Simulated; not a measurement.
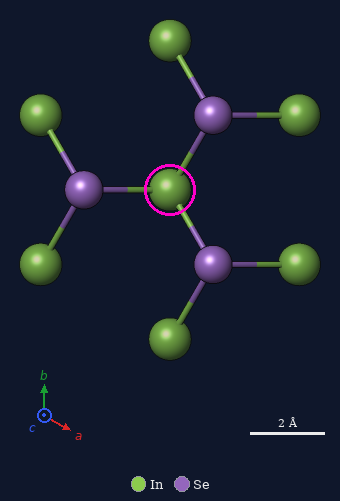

Perfect InSe. Style: ball-and-stick. Shown: the atoms within 4.6 Å of one point, in a slice 5.0 Å thick across the line of sight, along the c axis.

These are results of DFT PBE+D3(BJ), scalar-relativistic, plane waves, PAW, not measurements. (plane-wave cutoff 420 eV; k-point mesh 2 × 2 × 2; occupations gaussian; smearing width 0.02 eV; mesh shifted by (0.5, 0.5, 0.5); no spin polarisation) The cell is small and the k-mesh coarse, so the numbers are rough. The axes drawn are those of the host's conventional cell.

An indium atom is replaced by gallium at the ringed place, in charge state 0. The supercell has 48 sites, and the atoms are relaxed at the host's cell.

How do the neighbours respond?

Answer. In the host the In atom has 3 Se at 2.66 Å, 1 In at 2.79 Å; the Ga atom ends with 3 Se at 2.49 Å, 1 In at 2.65 Å. Of the host's atoms, a selenium atom moves furthest from its site, by 0.17 Å. Relaxing the atoms from the host's sites lowers the energy by 0.28 eV. At a tolerance of 0.02 Å the relaxed supercell has space group Cm.

The relaxed defect, seen from the same direction:

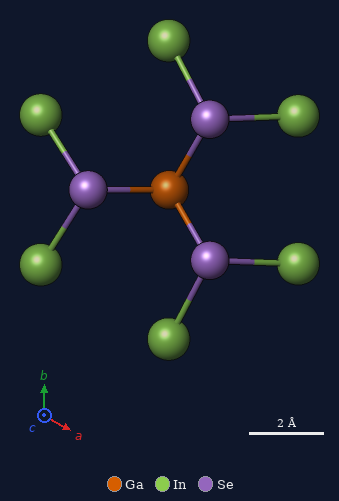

Wall time of the runs with 48 atoms in the input, where recorded: PBE+D3(BJ) single point, 58 s on 4 threads of Intel Xeon at 2.6 GHz (Ice Lake); PBE+D3(BJ) relaxation, 5.1 min on 4 threads of Intel Xeon 6975P-C (Granite Rapids). The times give a sense of scale, and aren't a controlled comparison. The machines were shared, so the times are rough. The program was a development build.
